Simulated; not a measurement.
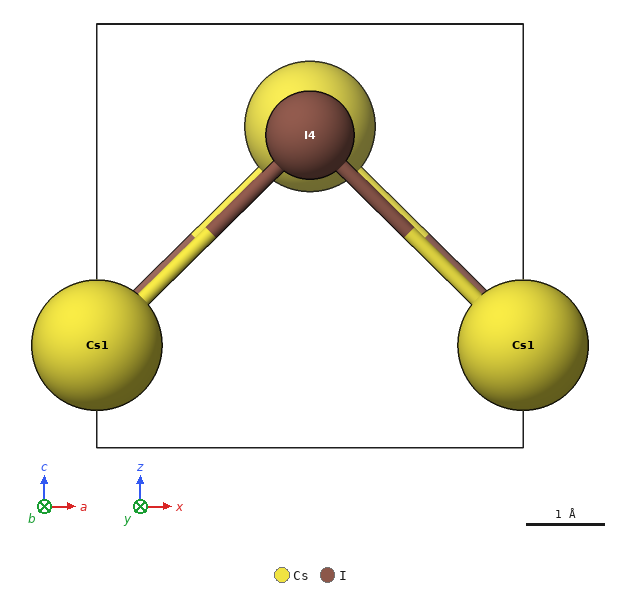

Energy scan for solid CsI (Pmmn), in which the cell is strained along z alone, with the atoms kept at their fractional coordinates. x, y and z are the Cartesian axes of the input. The picture shows the reference cell. A ball-and-stick model of the cell of the calculation, seen along the b axis.

Computed with DFT PBE, scalar-relativistic, plane waves, PAW. Set-up: plane-wave cutoff 420 eV; k-point mesh 4 × 4 × 4; occupations gaussian; smearing width 0.05 eV; no spin polarisation. Energies (free energies at the smearing named) are counted from the cell as listed in its source, which wasn't relaxed.

Input file:
```yaml
crystal:
  lattice:
    - [5.52541989, 0.0, 0.0]
    - [0.0, 7.83305334, 0.0]
    - [0.0, 0.0, 5.49136864]
  atoms:
    - { symbol: Cs, position: [0.0, 0.0, 0.24181587] }
    - { symbol: Cs, position: [0.5, 0.5, 0.75818413] }
    - { symbol: I, position: [0.0, 0.5, 0.26234625] }
    - { symbol: I, position: [0.5, 0.0, 0.73765375] }
basis:
  ecutwfc: 420
kpoints:
  mp_grid: { grid: [4, 4, 4] }
hamiltonian:
  xc: pbe
scf:
  occupations: { method: gaussian, width: 0.05 }
output:
  forces: true
  stress: true
  eigenvalues: true
```

> Give the energy at each point (the strain: −0.1500, −0.1125, −0.0750, −0.0375, 0.0000, 0.0375, 0.0750, 0.1125, 0.1312, 0.1500).

```
 strain  ΔE (meV/atom)
−0.1500           93.2
−0.1125           51.5
−0.0750           23.6
−0.0375            7.1
 0.0000            0.0
 0.0375            0.6
 0.0750            7.3
 0.1125           18.9
 0.1312           26.2
 0.1500           34.3
```

The lowest computed point lies at the strain 0.00 (0.0 meV/atom). At the ends of the scan the energy is 93.2 meV/atom (−0.15) and 34.3 meV/atom (0.15). The distortion keeps the space group Pmmn. At the strain −0.15 the cell of the drawing goes c 5.491 → 4.668 Å.

As a plot:

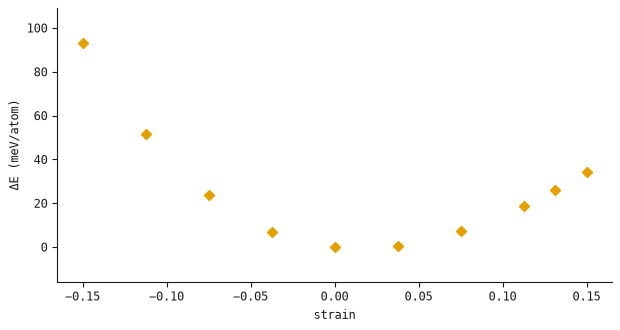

Time and hardware: 10 of the runs behind this (PBE single point; inputs of 4 atoms) took 3 to 4.1 s of wall time each (median 3.8 s), on one thread (processor not recorded). The program was a development build.
